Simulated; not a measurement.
## Al16As16H9C3N: geometry relaxation (part 1 of 4)

Al16As16H9C3N (slab, 45 atoms in the cell), computed with DFT PBE+D3(BJ), scalar-relativistic, plane waves, PAW, no spin polarisation.

The structure derives from an entry of the Crystallography Open Database. The input holds or restrains some coordinates. Forces given for the steps count only the free coordinates. It belongs to a series of runs on one base structure; here: 1 Me3N a cell, tilted, over a hollow Al-As-As site. Figures and captions count atoms from 1; the log counts them from 0 in places.

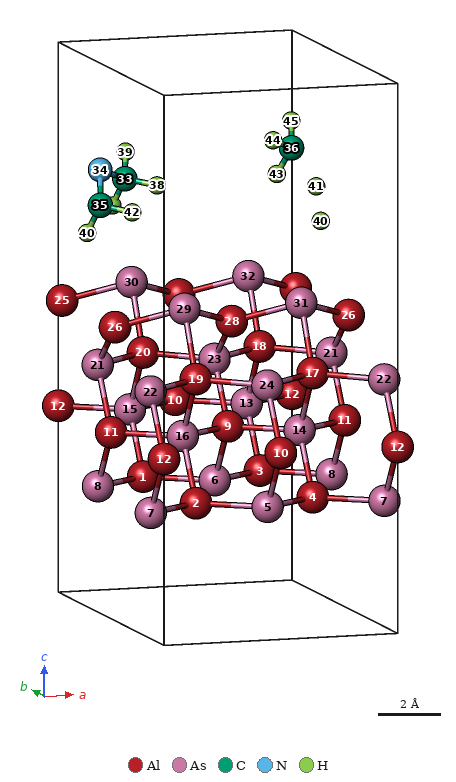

The structure as given in the input (ball-and-stick view of the cell of the calculation, with the vacuum cut short, seen slightly off an axis; bonded neighbours outside the cell are drawn too; atoms are numbered from 1 in the order of the input). An atom can appear more than once, as a periodic image.

### The input
```yaml
crystal:
  lattice:
    - [8.0103882437, 0.0, 0.0]
    - [0.0, 11.3283996941, 0.0]
    - [0.0, 0.0, 27.0052911828]
  atoms:
    - { symbol: Al, position: [0.25, 0.75, 0.2962382425] }
    - { symbol: Al, position: [0.25, 0.25, 0.2962382425] }
    - { symbol: Al, position: [0.75, 0.75, 0.2962382425] }
    - { symbol: Al, position: [0.75, 0.25, 0.2962382425] }
    - { symbol: As, position: [0.5, 0.125, 0.2962382425] }
    - { symbol: As, position: [0.5, 0.625, 0.2962382425] }
    - { symbol: As, position: [0.0, 0.125, 0.2962382425] }
    - { symbol: As, position: [0.0, 0.625, 0.2962382425] }
    - { symbol: Al, position: [0.5, 0.5, 0.3703939718] }
    - { symbol: Al, position: [0.5, 0.0, 0.3703939718] }
    - { symbol: Al, position: [0.0, 0.5, 0.3703939718] }
    - { symbol: Al, position: [0.0, 0.0, 0.3703939718] }
    - { symbol: As, position: [0.75, 0.875, 0.3703939718] }
    - { symbol: As, position: [0.75, 0.375, 0.3703939718] }
    - { symbol: As, position: [0.25, 0.875, 0.3703939718] }
    - { symbol: As, position: [0.25, 0.375, 0.3703939718] }
    - { symbol: Al, position: [0.75, 0.251678477, 0.4482132738] }
    - { symbol: Al, position: [0.75, 0.751678477, 0.4482132738] }
    - { symbol: Al, position: [0.25, 0.251678477, 0.4482132738] }
    - { symbol: Al, position: [0.25, 0.751678477, 0.4482132738] }
    - { symbol: As, position: [0.0, 0.6274176795, 0.4448449901] }
    - { symbol: As, position: [0.0, 0.1274176795, 0.4448449901] }
    - { symbol: As, position: [0.5, 0.6274176795, 0.4448449901] }
    - { symbol: As, position: [0.5, 0.1274176795, 0.4448449901] }
    - { symbol: Al, position: [0.0, -0.0363288039, 0.5017409162] }
    - { symbol: Al, position: [0.0, 0.4636711961, 0.5017409162] }
    - { symbol: Al, position: [0.5, -0.0363288039, 0.5017409162] }
    - { symbol: Al, position: [0.5, 0.4636711961, 0.5017409162] }
    - { symbol: As, position: [0.25, 0.3592405217, 0.5273755712] }
    - { symbol: As, position: [0.25, 0.8592405217, 0.5273755712] }
    - { symbol: As, position: [0.75, 0.3592405217, 0.5273755712] }
    - { symbol: As, position: [0.75, 0.8592405217, 0.5273755712] }
    - { symbol: C, position: [0.2176915623, 0.851903347, 0.6549764912] }
    - { symbol: "N", position: [0.0788607976, 0.7782721253, 0.6727581917] }
    - { symbol: C, position: [0.0386843236, 0.687260011, 0.635795065] }
    - { symbol: C, position: [-0.0686514195, 0.8521951316, 0.6822304095] }
    - { symbol: H, position: [0.185050968, 0.8975852533, 0.619783388] }
    - { symbol: H, position: [0.330431746, 0.7966299204, 0.6488295477] }
    - { symbol: H, position: [0.2507232611, 0.9191078733, 0.6833116791] }
    - { symbol: H, position: [0.0, 0.7273840798, 0.5999539406] }
    - { symbol: H, position: [-0.0637557448, 0.6298780365, 0.649614579] }
    - { symbol: H, position: [0.1488855679, 0.6296537349, 0.6293741011] }
    - { symbol: H, position: [-0.110971661, 0.8978923824, 0.6479593478] }
    - { symbol: H, position: [-0.1726048793, 0.7971448142, 0.6967090536] }
    - { symbol: H, position: [-0.0396768274, 0.9194104839, 0.7109507071] }
basis:
  ecutwfc: 420
kpoints:
  mp_grid: { grid: [2, 2, 1] }
hamiltonian:
  xc: pbe
  dispersion: d3bj
scf:
  occupations: { method: gaussian, width: 0.05 }
output:
  forces: true
  eigenvalues: true
  write_density: true
  write_potential: true
  elf: true
  volumetric_format: npy
relax:
  adjacent_minimum: "off"
  f_tol: 0.04
  max_steps: 100
  constraints: [{ sites: [0, 1, 2, 3, 4, 5, 6, 7, 8, 9, 10, 11, 12, 13, 14, 15] }]
efield:
  axis: 3
  dipole_correction: true
  ramp_width: 0.04
```

Run on 4 threads of Arm Neoverse V1, 24 GiB of memory available, shared host.

Command:
```bash
dft run input.yaml --threads 4 --pin off --max-ram 10240MiB --backend cpu --events-out ev --progress --plain --runs-dir out
```

### The program's output
```
Engine: dft, aarch64-unknown-linux-gnu
Pseudopotentials: kind: paw
Pseudopotential: Al, paw, valence charge 3, recommended cutoff 420 eV (normal), Al.paw
Pseudopotential: As, paw, valence charge 15, recommended cutoff 420 eV (normal), As.paw
Pseudopotential: C, paw, valence charge 4, recommended cutoff 420 eV (normal), C.paw
Pseudopotential: N, paw, valence charge 5, recommended cutoff 420 eV (normal), N.paw
Pseudopotential: H, paw, valence charge 1, recommended cutoff 420 eV (normal), H.paw
Functional definition: PBE
  parameter kappa = 0.804
  parameter beta = 0.06672455060314922
  exchange = pbe_x(kappa = kappa, mu = beta*pi^2/3)
  correlation = pbe_c(beta = beta)
Crystal: 45 atoms, lattice volume = 2450.592 Å³
Basis set: ecut = 420 eV, 47885 PW (Γ), exchange–correlation on 108×160×384 points (8 copies of the dense FFT grid, shifted against one another)
Bands: 202, of which v1, the nominal top of the filled ones, is band 157 counted from 1 (156 counted from 0)
Symmetry: 1 space group operations
Space group: P1 (ITA 1), of the structure as read, at distance tolerance 1.3e-4 Å
k-points: 4
Non-local potential: Al, projectors of the file, l = 0: 2, l = 1: 2, l = 2: 1
Non-local potential: As, projectors of the file, l = 0: 2, l = 1: 2, l = 2: 3, l = 3: 1
Non-local potential: C, projectors of the file, l = 0: 2, l = 1: 2, l = 2: 1
Non-local potential: N, projectors of the file, l = 0: 2, l = 1: 2, l = 2: 1
Non-local potential: H, projectors of the file, l = 0: 2, l = 1: 1
PAW form: soft (Blöchl's): semilocal exchange-correlation on the pseudo side does not see the compensation charge
PAW one-centre angular grid: Al, 110 points (default); XC on 64 Gauss nodes
PAW one-centre angular grid: As, 590 points (default); XC on 64 Gauss nodes
PAW one-centre angular grid: C, 110 points (default); XC on 64 Gauss nodes
PAW one-centre angular grid: N, 110 points (default); XC on 64 Gauss nodes
PAW one-centre angular grid: H, 110 points (default); XC on 64 Gauss nodes
Initial density: superposition of atomic densities (neutral atoms: chi_scale 0, normalization atom), corrected by the library's trained network
Initial wavefunctions: pseudopotential atomic-orbital guess
Functional: x = pbe(κ = 0.804, μ = 0.2195149727645171), c = pbe(β = 0.06672455060314922)
SCF iter   1: F=—  HF=-87591.657255 eV  |F-HF|=—  |Δ(HF+E_count)|=         —  Δρ=2.31e-3  dr2=4.44e-1  ethr=1.77e-3  p=0.016 e·Å  D=1.18e-3 V/Å  ΔV_dip=-0.03 eV  dr2_dipole=8.39e-2  V_vac-E_F(+/−)=4.47/4.50 eV  ⟨swp⟩=7.0  Hψ=3499  notcnv=0  defer=25
efield: sawtooth ramp at fractional position 0.9836 (placed from the atoms, in the widest stretch of the axis that holds none; the zero of the levels goes with the place), width 0.0400; the density the first Hamiltonian is built on has a dipole p = 0.016 e·Å; the dipole correction subtracts the counter field D = 1.18e-3 V/Å, which shifts the + side's vacuum level by -0.03 eV against the − side's; the planar-averaged density in the ramp window peaks in size at 1.2e-5 e/Å³
preconditioner: auto → Resta (q_TF=auto, 1.937 Å⁻¹)  ε∞=2.2  [insulator: Δε(μ)=0.908 eV  Ē_g=8.516 eV  σ=0.050 eV  W_gap=1.00  n_scr=310 (ndim 8)  ℏωp=9.2 eV  f_vac=0.602  D(μ)=0.00/eV (n_scr^D=0)  ε∞_Penn≈2.2  vacuum switching on, ρ_ref=5.3e-3 e/Å³]
SCF iter   2: F=—  HF=-87591.645958 eV  |F-HF|=—  |Δ(HF+E_count)|=   1.13e-2  Δρ=1.66e-3  dr2=5.36e-1  ethr=1.41e-4  p=-0.356 e·Å  D=-2.63e-2 V/Å  ΔV_dip=0.71 eV  dr2_dipole=2.07e-1  V_vac-E_F(+/−)=4.84/4.13 eV  ⟨swp⟩=3.0  Hψ=1267  notcnv=0  defer=159
SCF iter   3: F=—  HF=-87591.599406 eV  |F-HF|=—  |Δ(HF+E_count)|=   4.66e-2  Δρ=7.73e-4  dr2=1.33e-1  ethr=1.41e-4  p=-0.047 e·Å  D=-3.49e-3 V/Å  ΔV_dip=0.09 eV  dr2_dipole=4.76e-2  V_vac-E_F(+/−)=4.52/4.43 eV  ⟨swp⟩=2.0  Hψ=957  notcnv=0  defer=157
SCF iter   4: F=—  HF=-87591.588007 eV  |F-HF|=—  |Δ(HF+E_count)|=   1.14e-2  Δρ=4.00e-4  dr2=1.17e-2  ethr=4.24e-5  p=-0.129 e·Å  D=-9.53e-3 V/Å  ΔV_dip=0.26 eV  dr2_dipole=1.15e-3  V_vac-E_F(+/−)=4.58/4.32 eV  ⟨swp⟩=2.0  Hψ=777  notcnv=0  defer=157
SCF iter   5: F=—  HF=-87591.589227 eV  |F-HF|=—  |Δ(HF+E_count)|=   1.22e-3  Δρ=1.37e-4  dr2=9.07e-4  ethr=3.74e-6  p=-0.146 e·Å  D=-1.08e-2 V/Å  ΔV_dip=0.29 eV  dr2_dipole=2.55e-6  V_vac-E_F(+/−)=4.58/4.29 eV  ⟨swp⟩=2.0  Hψ=1116  notcnv=0  defer=160
SCF iter   6: F=—  HF=-87591.589471 eV  |F-HF|=—  |Δ(HF+E_count)|=   2.45e-4  Δρ=6.27e-5  dr2=1.04e-4  ethr=2.89e-7  p=-0.146 e·Å  D=-1.08e-2 V/Å  ΔV_dip=0.29 eV  dr2_dipole=4.37e-6  V_vac-E_F(+/−)=4.57/4.28 eV  ⟨swp⟩=2.0  Hψ=1166  notcnv=0  defer=160
SCF iter   7: F=-87591.589522 eV  HF=-87591.589521 eV  |F-HF|=8.99e-7  |Δ(HF+E_count)|=   4.99e-5  Δρ=2.20e-5  dr2=1.69e-5  ethr=1.27e-8  p=-0.142 e·Å  D=-1.05e-2 V/Å  ΔV_dip=0.28 eV  dr2_dipole=1.21e-6  V_vac-E_F(+/−)=4.56/4.28 eV  ⟨swp⟩=24.5  Hψ=7785  notcnv=0
SCF 1 converged in 7 iterations: F = -87591.589522 eV  dr2 = 1.69e-5
  greatest PAW one-centre occupation: 0.999 electrons in one spin orbital (limit 2), on the As atom at site 29 (counted from 0), in its partial waves of l = 2
relax step   1: F+E_penalty+E_count = -87591.58952231 eV  Δ(F+E_penalty+E_count) = +0.000e0 eV  max|allowed force component| = 5.769e-1 eV/Å  Δτ_max = 0.0000 Å  (7 SCF iters, dr2 threshold 4.00e-5 eV, accepted)
Initial density: handed on by an earlier stage of this run
Initial wavefunctions: those handed on with the density
iter 1 solved again at ethr=1.20e-4 eV; its pass at ethr=3.10e-3 eV (dr2=3.76e-1 eV) is discarded
SCF iter   1: F=—  HF=-87591.726897 eV  |F-HF|=—  |Δ(HF+E_count)|=         —  Δρ=5.88e-3  dr2=3.98e-1  ethr=1.20e-4  p=-0.142 e·Å  D=-1.05e-2 V/Å  ΔV_dip=0.28 eV  dr2_dipole=1.50e-3  V_vac-E_F(+/−)=4.58/4.29 eV  ⟨swp⟩=2.0  Hψ=2952  notcnv=0  defer=161
efield: sawtooth ramp at fractional position 0.9836 (handed on by an earlier solve), width 0.0400; the density the first Hamiltonian is built on has a dipole p = -0.142 e·Å; the dipole correction subtracts the counter field D = -1.05e-2 V/Å, which shifts the + side's vacuum level by +0.28 eV against the − side's; the planar-averaged density in the ramp window peaks in size at 1.0e-7 e/Å³
preconditioner: auto → Resta (q_TF=auto, 1.937 Å⁻¹)  ε∞=2.2  [insulator: Δε(μ)=0.914 eV  Ē_g=8.477 eV  σ=0.050 eV  W_gap=1.00  n_scr=310 (ndim 8)  ℏωp=9.2 eV  f_vac=0.603  D(μ)=0.00/eV (n_scr^D=0)  ε∞_Penn≈2.2  vacuum switching on, ρ_ref=5.2e-3 e/Å³]
SCF iter   2: F=—  HF=-87591.657832 eV  |F-HF|=—  |Δ(HF+E_count)|=   6.91e-2  Δρ=2.73e-3  dr2=7.19e-2  ethr=1.20e-4  p=-0.213 e·Å  D=-1.58e-2 V/Å  ΔV_dip=0.43 eV  dr2_dipole=1.32e-3  V_vac-E_F(+/−)=4.66/4.23 eV  ⟨swp⟩=2.0  Hψ=955  notcnv=0  defer=161
SCF iter   3: F=—  HF=-87591.660521 eV  |F-HF|=—  |Δ(HF+E_count)|=   2.69e-3  Δρ=6.01e-4  dr2=6.79e-2  ethr=2.29e-5  p=-0.096 e·Å  D=-7.08e-3 V/Å  ΔV_dip=0.19 eV  dr2_dipole=2.51e-2  V_vac-E_F(+/−)=4.55/4.36 eV  ⟨swp⟩=2.0  Hψ=1240  notcnv=0  defer=161
SCF iter   4: F=—  HF=-87591.653491 eV  |F-HF|=—  |Δ(HF+E_count)|=   7.03e-3  Δρ=3.35e-4  dr2=9.94e-3  ethr=2.16e-5  p=-0.200 e·Å  D=-1.48e-2 V/Å  ΔV_dip=0.40 eV  dr2_dipole=4.25e-3  V_vac-E_F(+/−)=4.63/4.23 eV  ⟨swp⟩=2.0  Hψ=796  notcnv=0  defer=161
SCF iter   5: F=—  HF=-87591.653020 eV  |F-HF|=—  |Δ(HF+E_count)|=   4.71e-4  Δρ=1.12e-4  dr2=3.73e-4  ethr=3.16e-6  p=-0.166 e·Å  D=-1.22e-2 V/Å  ΔV_dip=0.33 eV  dr2_dipole=7.20e-5  V_vac-E_F(+/−)=4.59/4.26 eV  ⟨swp⟩=1.2  Hψ=804  notcnv=0  defer=161
SCF iter   6: F=—  HF=-87591.653033 eV  |F-HF|=—  |Δ(HF+E_count)|=   1.37e-5  Δρ=3.53e-5  dr2=6.55e-5  ethr=1.19e-7  p=-0.159 e·Å  D=-1.17e-2 V/Å  ΔV_dip=0.32 eV  dr2_dipole=1.22e-6  V_vac-E_F(+/−)=4.58/4.27 eV  ⟨swp⟩=2.0  Hψ=994  notcnv=0  defer=161
SCF iter   7: F=-87591.653033 eV  HF=-87591.653031 eV  |F-HF|=1.58e-6  |Δ(HF+E_count)|=   2.01e-6  Δρ=1.21e-5  dr2=4.24e-6  ethr=6.62e-9  p=-0.158 e·Å  D=-1.16e-2 V/Å  ΔV_dip=0.31 eV  dr2_dipole=3.80e-9  V_vac-E_F(+/−)=4.58/4.27 eV  ⟨swp⟩=29.0  Hψ=9280  notcnv=0
SCF 2 converged in 7 iterations: F = -87591.653033 eV  dr2 = 4.24e-6
[... from here on the iterations of each SCF are left out, up to the last one ...]
relax step   2: F+E_penalty+E_count = -87591.65303291 eV  Δ(F+E_penalty+E_count) = -6.351e-2 eV  max|allowed force component| = 2.521e-1 eV/Å  Δτ_max = 0.1942 Å  (7 SCF iters, dr2 threshold 2.08e-5 eV, accepted)
[... from here on the SCF iterations and repeated set-up lines of each step are left out, up to the last step ...]
SCF 3 converged in 7 iterations: F = -87591.668505 eV  dr2 = 1.43e-6
relax step   3: F+E_penalty+E_count = -87591.66850540 eV  Δ(F+E_penalty+E_count) = -1.547e-2 eV  max|allowed force component| = 1.412e-1 eV/Å  Δτ_max = 0.1064 Å  (7 SCF iters, dr2 threshold 3.97e-6 eV, accepted)
SCF 4 converged in 8 iterations: F = -87591.679295 eV  dr2 = 9.03e-7
relax step   4: F+E_penalty+E_count = -87591.67929475 eV  Δ(F+E_penalty+E_count) = -1.079e-2 eV  max|allowed force component| = 5.920e-2 eV/Å  Δτ_max = 0.1730 Å  (8 SCF iters, dr2 threshold 3.81e-6 eV, accepted)
SCF 5 converged in 9 iterations: F = -87591.685127 eV  dr2 = 5.11e-8
relax step   5: F+E_penalty+E_count = -87591.68512668 eV  Δ(F+E_penalty+E_count) = -5.832e-3 eV  max|allowed force component| = 7.208e-2 eV/Å  Δτ_max = 0.1700 Å  (9 SCF iters, accepted)
SCF 6 converged in 9 iterations: F = -87591.690583 eV  dr2 = 6.34e-8
relax step   6: F+E_penalty+E_count = -87591.69058258 eV  Δ(F+E_penalty+E_count) = -5.456e-3 eV  max|allowed force component| = 1.170e-1 eV/Å  Δτ_max = 0.1946 Å  (9 SCF iters, accepted)
SCF 7 converged in 7 iterations: F = -87591.696660 eV  dr2 = 3.56e-6
relax step   7: F+E_penalty+E_count = -87591.69666003 eV  Δ(F+E_penalty+E_count) = -6.077e-3 eV  max|allowed force component| = 1.588e-1 eV/Å  Δτ_max = 0.1775 Å  (7 SCF iters, dr2 threshold 1.37e-5 eV, accepted)
SCF 8 converged in 7 iterations: F = -87591.707432 eV  dr2 = 1.16e-5
relax step   8: F+E_penalty+E_count = -87591.70743162 eV  Δ(F+E_penalty+E_count) = -1.077e-2 eV  max|allowed force component| = 1.611e-1 eV/Å  Δτ_max = 0.1941 Å  (7 SCF iters, dr2 threshold 2.52e-5 eV, accepted)
SCF 9 converged in 7 iterations: F = -87591.721400 eV  dr2 = 7.59e-6
relax step   9: F+E_penalty+E_count = -87591.72140043 eV  Δ(F+E_penalty+E_count) = -1.397e-2 eV  max|allowed force component| = 1.092e-1 eV/Å  Δτ_max = 0.1961 Å  (7 SCF iters, dr2 threshold 2.59e-5 eV, accepted)
SCF 10 converged in 9 iterations: F = -87591.736346 eV  dr2 = 1.85e-7
relax step  10: F+E_penalty+E_count = -87591.73634588 eV  Δ(F+E_penalty+E_count) = -1.495e-2 eV  max|allowed force component| = 4.601e-2 eV/Å  Δτ_max = 0.1957 Å  (9 SCF iters, dr2 threshold 5.48e-6 eV, accepted)
SCF 11 converged in 12 iterations: F = -87591.751963 eV  dr2 = 5.72e-10
relax step  11: F+E_penalty+E_count = -87591.75196297 eV  Δ(F+E_penalty+E_count) = -1.562e-2 eV  max|allowed force component| = 4.744e-2 eV/Å  Δτ_max = 0.1956 Å  (12 SCF iters, accepted)
SCF 12 converged in 12 iterations: F = -87591.768716 eV  dr2 = 6.74e-10
relax step  12: F+E_penalty+E_count = -87591.76871576 eV  Δ(F+E_penalty+E_count) = -1.675e-2 eV  max|allowed force component| = 1.138e-1 eV/Å  Δτ_max = 0.1964 Å  (12 SCF iters, accepted)
SCF 13 converged in 8 iterations: F = -87591.786995 eV  dr2 = 2.47e-6
relax step  13: F+E_penalty+E_count = -87591.78699518 eV  Δ(F+E_penalty+E_count) = -1.828e-2 eV  max|allowed force component| = 2.062e-1 eV/Å  Δτ_max = 0.1982 Å  (8 SCF iters, dr2 threshold 1.29e-5 eV, accepted)
SCF 14 converged in 7 iterations: F = -87591.805211 eV  dr2 = 1.43e-5
relax step  14: F+E_penalty+E_count = -87591.80521123 eV  Δ(F+E_penalty+E_count) = -1.822e-2 eV  max|allowed force component| = 3.050e-1 eV/Å  Δτ_max = 0.1919 Å  (7 SCF iters, dr2 threshold 4.25e-5 eV, accepted)
SCF 15 converged in 6 iterations: F = -87591.823918 eV  dr2 = 5.04e-5
relax step  15: F+E_penalty+E_count = -87591.82391760 eV  Δ(F+E_penalty+E_count) = -1.871e-2 eV  max|allowed force component| = 2.524e-1 eV/Å  Δτ_max = 0.1931 Å  (6 SCF iters, dr2 threshold 9.30e-5 eV, accepted)
SCF 16 converged in 7 iterations: F = -87591.839927 eV  dr2 = 6.99e-6
relax step  16: F+E_penalty+E_count = -87591.83992738 eV  Δ(F+E_penalty+E_count) = -1.601e-2 eV  max|allowed force component| = 1.128e-1 eV/Å  Δτ_max = 0.1921 Å  (7 SCF iters, dr2 threshold 4.36e-5 eV, accepted)
SCF 17 converged in 9 iterations: F = -87591.848118 eV  dr2 = 1.61e-7
```

Time and hardware: the PBE+D3(BJ) relaxation behind this (45 atoms in its input) needed 25 min on 4 threads of Arm Neoverse V1. The machine was shared with other jobs. The program was a development build.
